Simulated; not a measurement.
System: substitution (removed Ga, added Ge) in GaP.

Structure:
```xyz
2
Lattice="0.0000 2.7526 2.7526 2.7526 0.0000 2.7526 2.7526 2.7526 0.0000" Properties=species:S:1:pos:R:3 pbc="T T T"
Ga    0.0000    0.0000    0.0000
P     1.3763    1.3763    1.3763
```

Method: charge states of a point defect in a periodic supercell, each relaxed, energies over the elements' standard states with the Fermi level at the host's valence band top, point-charge and potential alignment terms added, no band filling term, levels over that top; plane waves with PAW datasets; energies extrapolated to zero smearing. Level: PBE, allowed.

host atoms in supercell 32; wave cutoff 420 eV; k mesh 2×2×2; occupations Gaussian; smearing width 0.01 eV; k shift (0.5, 0.5, 0.5) (mesh steps); start displacement 0 Å; defect kind substitution; removed element Ga; added element Ge; defect place (0, 0, 0) (fraction of the host cell vector); host gap 1.583 eV; static dielectric xx yy zz (12.85, 12.85, 12.85).

Predict the formation energy of each charge state against the Fermi level.

The stable charge changes at 1.28 eV (+1/0) above the valence band top. Of the charges run, the lowest is +1 at the valence band top, +1 at mid-gap and 0 at the conduction band bottom, 1.58 eV higher. With the Fermi level at mid-gap the formation energy is 1.2 eV against the elements' standard states.

```tsv
charge	formation energy with the Fermi level at the valence band top (eV)
+1	0.40
0	1.68
-1	3.28
```

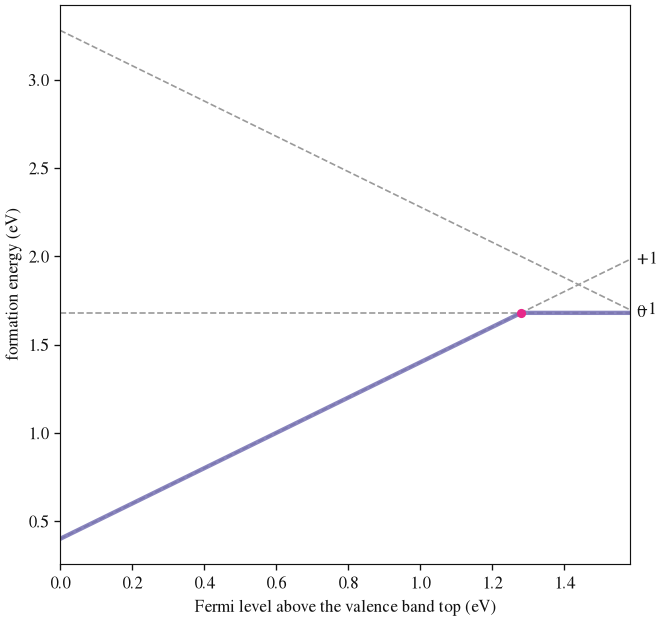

The thick line follows the lowest charge state; the axis spans the host's computed gap.

Note: a crossing between the sampled k points may be missed; charged cell in a neutralising background; coarse k mesh; fractional moment from partly filled bands; narrow smearing for a metal; potential alignment in doubt; small supercell; symmetry that the supercell leaves at the site kept.

Wall times with 32 atoms in the input: PBE single point, 14 s; PBE relaxation (3 runs), 43 to 97 s each. They ran on 4 threads of Arm Neoverse V1. Launch command: `dft run input.yaml --threads 4 --pin off --max-ram 6144MiB --backend cpu --events-out ev --progress --plain --runs-dir out`. This isn't a like-for-like benchmark. The machines were shared, so the times are rough. The program was a development build.
